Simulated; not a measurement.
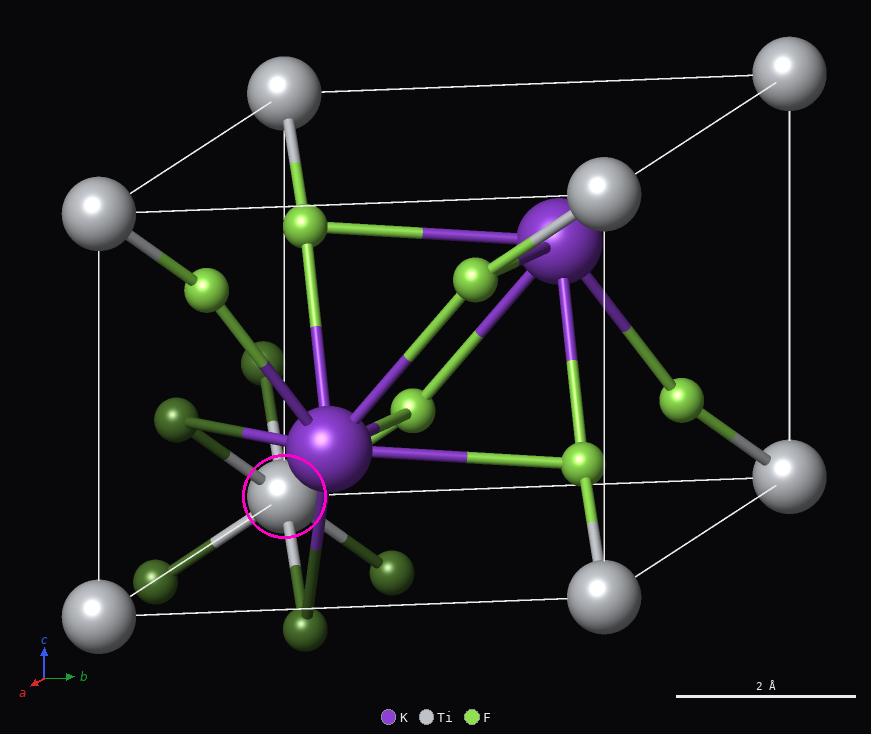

Figure: ball-and-stick view slightly off an axis. The frame is the conventional unit cell; atoms at its boundary are shown with their periodic copies. The neighbours of the ringed atom that lie outside the box are added in fainter colours.

Q: What ratio of elements does the structure have?

A: K2TiF6. The cell holds 2 K, 1 Ti, 6 F, counting shared atoms by their share.

Q: What sits at the ringed site, and what is around it?

A: It is the only titanium atom in the cell, bonded to six F in an octahedral arrangement at about 1.9 Å.

Q: Which of the Bravais lattices applies?

A: Primitive hexagonal lattice; the crystal system is trigonal.

Q: What space-group symmetry does the structure have?

A: P-3m1 (No. 164), with K on 2d, Ti on 1a and F on 6i.

Q: What is the topology of the bonding, in broad terms?

A: With all bonds counted the structure is a three-dimensional framework. Leaving out the bonds to K, what remains is separate TiF6 groups.

Origin of the cell: a structure as deposited in the Crystallography Open Database. Earlier steps of the study may have refined or changed the cell and positions. A calculation with the program used it as input.

At this level of theory the cell isn't at rest (force components up to 0.8 eV/Å), so its distances can differ from those at equilibrium, the more so the softer the solid.

The PBE+U single point behind this (9 atoms in its input) took 20 s on 2 threads of Arm Neoverse V1, with a peak memory of 0.61 GiB. Command: `dft run input.yaml --threads 2 --pin off --max-ram 5120MiB --backend cpu --events-out ev --progress --plain --runs-dir out`. The host was shared with other jobs. The program was a development build.
